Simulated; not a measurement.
## SiO2: an electron-density study

Space group P3_221; the calculation finds a residual pressure of about 6 GPa at this fixed cell. The cell comes from a database of computed structures, not from a measurement.

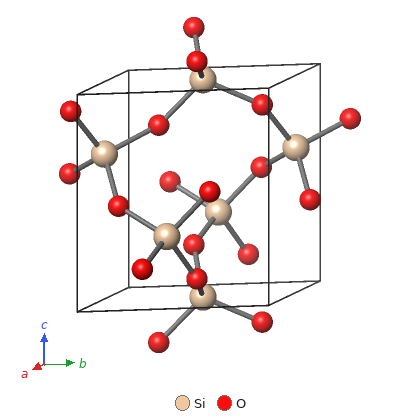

The conventional cell.

The calculation's input:

```
crystal:
  lattice:
    - [4.9165578074, 0.0, 0.0]
    - [-2.4582789037, 4.2578639604, 0.0]
    - [0.0, 0.0, 5.4316252501]
  atoms:
    - { symbol: Si, position: [0.0, 0.46879823, 0.33333333] }
    - { symbol: Si, position: [0.53120177, 0.53120177, 0.0] }
    - { symbol: Si, position: [0.46879823, 0.0, 0.66666667] }
    - { symbol: O, position: [0.14453836, 0.73143979, 0.5478196] }
    - { symbol: O, position: [0.58690143, 0.85546164, 0.88115293] }
    - { symbol: O, position: [0.26856021, 0.41309857, 0.21448627] }
    - { symbol: O, position: [0.41309857, 0.26856021, 0.78551373] }
    - { symbol: O, position: [0.85546164, 0.58690143, 0.11884707] }
    - { symbol: O, position: [0.73143979, 0.14453836, 0.4521804] }
basis:
  ecutwfc: 420
  fft_grid_basis: typed
kpoints:
  mp_grid: { grid: [6, 6, 6] }
hamiltonian:
  xc: pbe
scf:
  occupations: { method: gaussian, width: 0.05 }
output:
  forces: true
  stress: true
  eigenvalues: true
  bader: true
  write_density: true
  volumetric_format: npy
  elf: true
```

Launched as:

```sh
dft run input.yaml --threads 2 --pin off --max-ram 4096MiB --backend cpu --events-out ev --progress --plain --runs-dir out
```

The picture shows the conventional cell (a = 4.92 Å, b = 4.92 Å, c = 5.43 Å, α = 90.00°, β = 90.00°, γ = 120.00°).

All numbers below come from DFT PBE, scalar-relativistic, plane waves, PAW.

Core electrons are frozen (PAW), so the maps are meaningful between the atoms, not at the nuclei.

## 1. Bonding charge

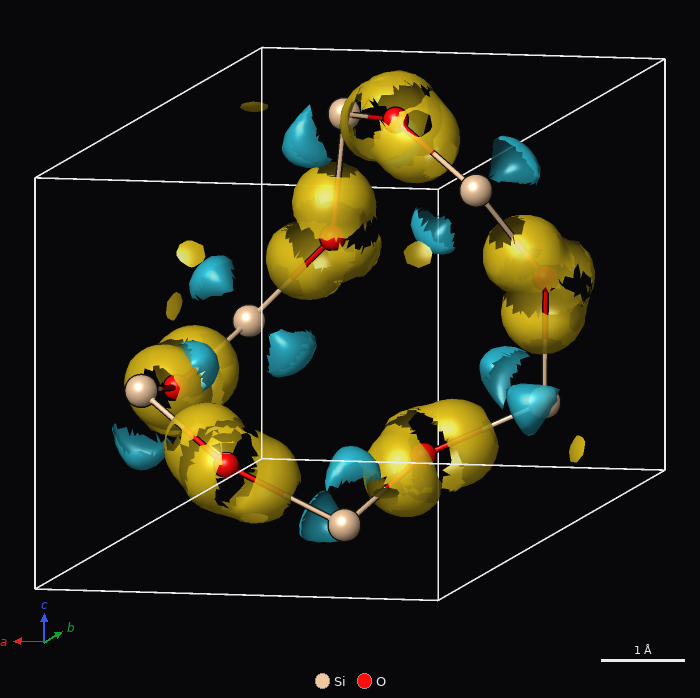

*Deformation density (self-consistent density less superposed neutral spherical atoms): yellow surfaces at +0.15 and cyan ones at −0.15 e/Å³, in the conventional cell seen at an oblique angle (the regions close to the nuclei are left out). Cores are masked to 0.8 Å (Si) and 0.6 Å (O).*

Q: Where does charge go when the atoms form this crystal?

A: O–Si (1.61 Å): Δρ is +0.31 e/Å³ at the midpoint (inside or at the edge of a masked core, so read it with care). Over the whole cell, outside the masked cores, the largest gain lies at the edge of the masked core of O, and the largest loss, 0.18 e/Å³, lies 0.9 Å from a silicon nucleus and 1.5 Å from an oxygen one. The rearranged charge, half the integral of |Δρ|, is about 0.32 e an atom. Bader charges: Si +3.31 and O −1.65 e.

## 2. One group of states

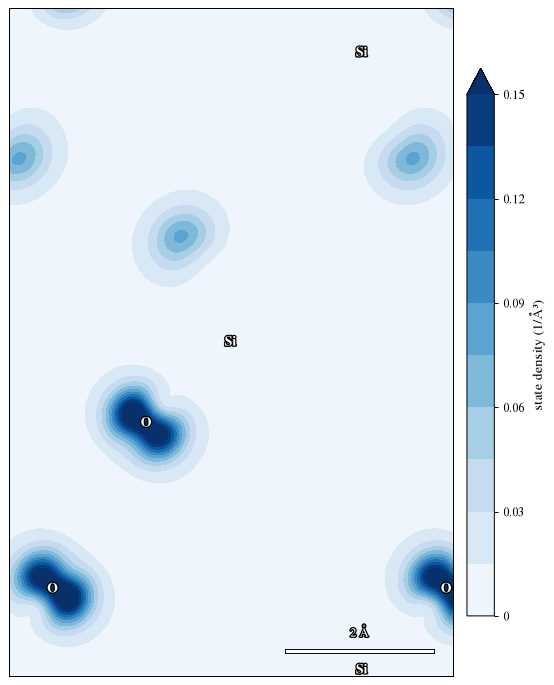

Density of the Kohn–Sham states from −3.3 to 0.0 eV about the valence-band maximum (the whole upper valence band), scaled to one electron a cell: a map on the (110) plane of the conventional cell.

Q: Describe these states.

A: Löwdin projections on the PAW files' atomic orbitals give O 2p (95 %).
- In space (atomic cells sized by Bader volumes) the density divides as O over 95 % and Si little.
- The group holds 24 electrons when full, in the cell of the calculation (9 atoms).

## 3. Another level of theory

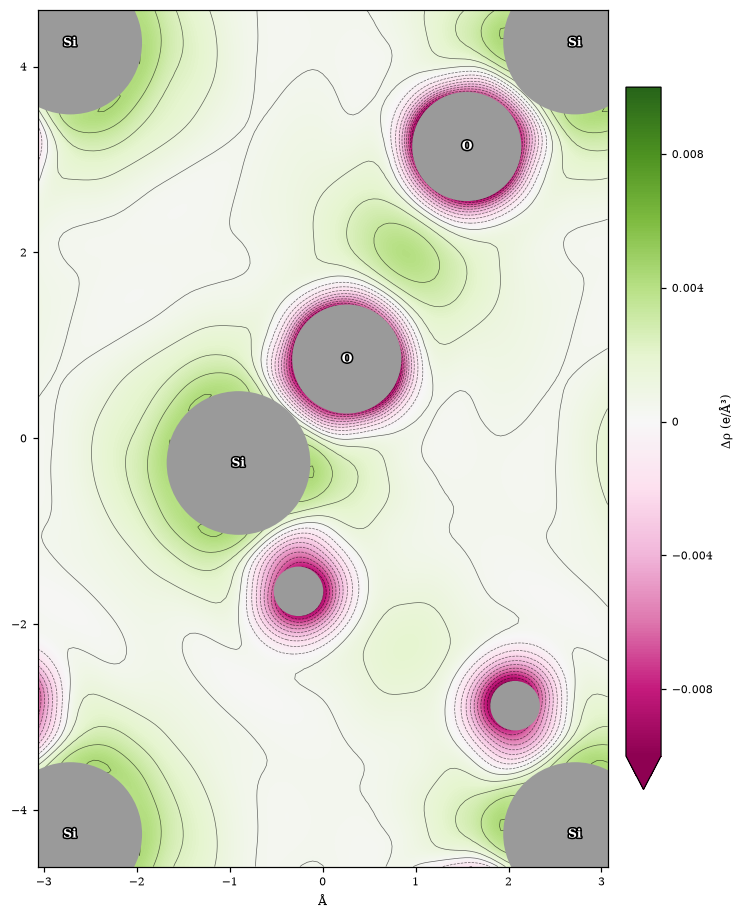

SiO2: difference of two self-consistent densities at the same geometry, ρ(PBEsol) − ρ(PBE), on the (110) plane of the conventional cell. Grey discs cover the cores, where the PAW densities can't be compared. Cores are masked to 0.8 Å (Si) and 0.6 Å (O).

Both runs: unnamed code, scalar-relativistic, plane waves and PAW, same cutoff, k-points and PAW files (made with PBE).

Q: How does the change of level move the electrons?

A: Against PBE, and outside the masked cores, the largest gain lies at the edge of the masked core of Si, and the largest loss lies at the edge of the masked core of O.
- Bader charges are Si +3.31 and O −1.65 e with PBE and Si +3.29 and O −1.65 e with PBEsol.
- At this volume the pressure is 6 GPa with PBE and 3 GPa with PBEsol.
- The gap on the mesh is 5.95 eV with PBE and 5.83 eV with PBEsol.

## 4. Change of volume

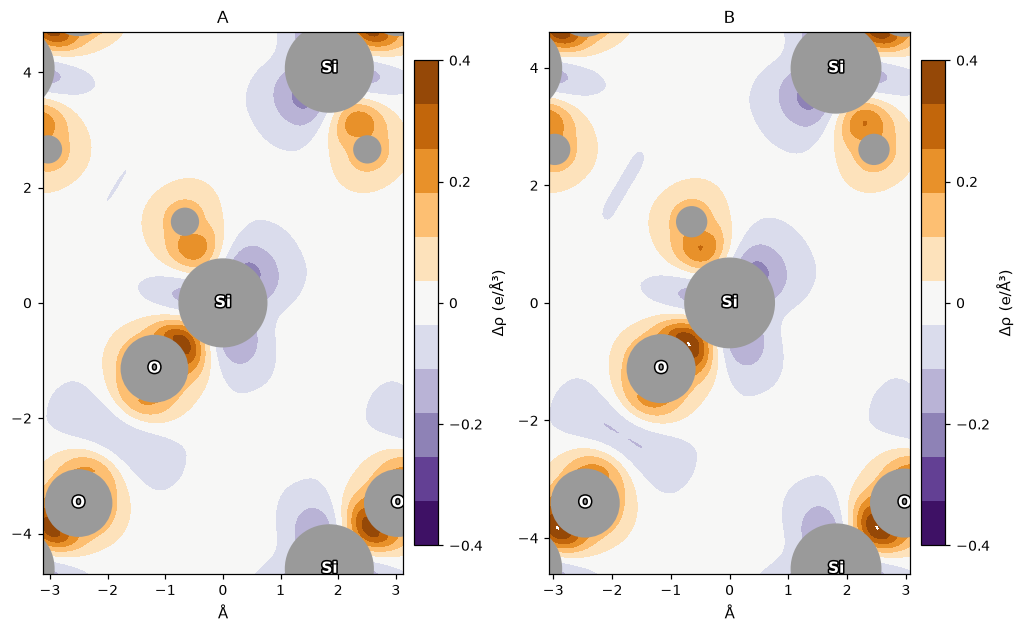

SiO2: deformation density on the (110) plane of the conventional cell at two volumes, with the same fractional coordinates and one colour scale. Grey discs cover the cores. Panel A has 106 % of the volume of panel B.

Q: How do bonds, bonding charge and pressure respond to this change of volume?

A: The pressure is 5.6 GPa in B and −5.0 GPa in A.
- Bader charges in B: Si +3.31 and O −1.65 e; in A: Si +3.28 and O −1.64 e.
- The rearranged charge is 0.32 e an atom in B and 0.32 e in A.
- The scaled cell isn't relaxed: forces reach 0.3 eV/Å.

## 5. Moving an atom

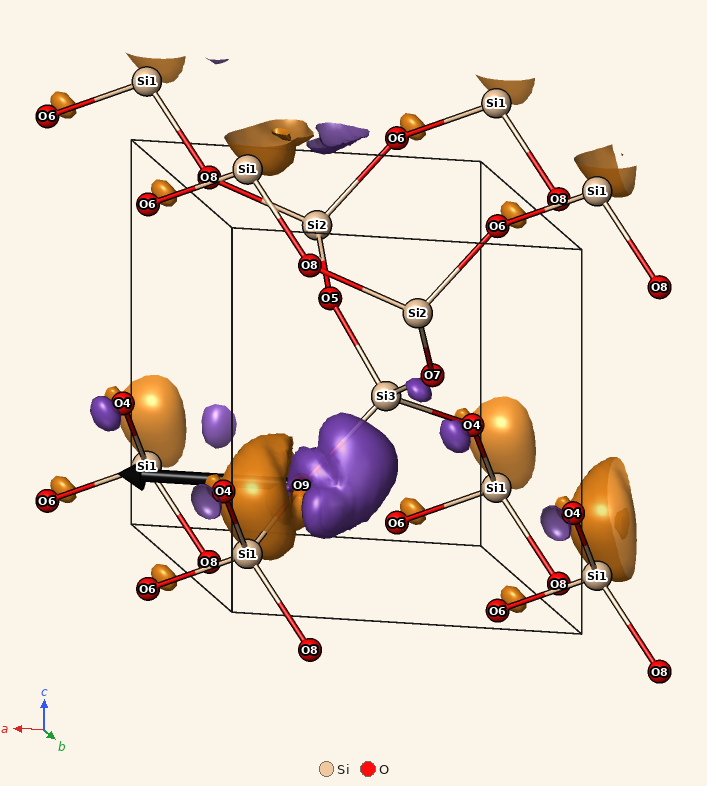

*O9 was moved by 0.10 Å along [1 0 0] in the axes of the cell drawn (arrow, not to scale). Change of the density less the rigid motion of the neutral atom's own density: orange surfaces at +0.015 and purple ones at −0.015 e/Å³, in the cell of the calculation (origin moved) seen at an oblique angle.*

Q: How do the electrons respond beyond following the atom?

A: About 0.11 e is rearranged in the cell. Outside the cores the largest gain, 0.07 e/Å³, lies 0.7 Å from an oxygen nucleus and 0.9 Å from a silicon one, and the largest loss, 0.08 e/Å³, lies 0.9 Å from a silicon nucleus and 0.9 Å from an oxygen one.

Q: How much does the computed force on the atom change?

A: The force on it changes by 1.63 eV/Å along the move, against it: a stiffness of about 16 eV/Å² for this sublattice shift.

## 6. Putting it together

Charge passes from Si (Pauling electronegativity 1.90) to O (3.44), the direction that the scale predicts; the Bader charges fall short of whole formal charges, as they usually do. The two pressures give a mean stiffness −ΔP/Δln V of about 182 GPa over this range, with the atoms held at their fractional positions.

Run times: 5 timed runs behind this (inputs of 9 atoms) needed 12 s to 1.8 min of wall time each (median 85 s), on 2 threads of Arm Neoverse N1. The hosts were shared, so the times are rough. The program was a development build.
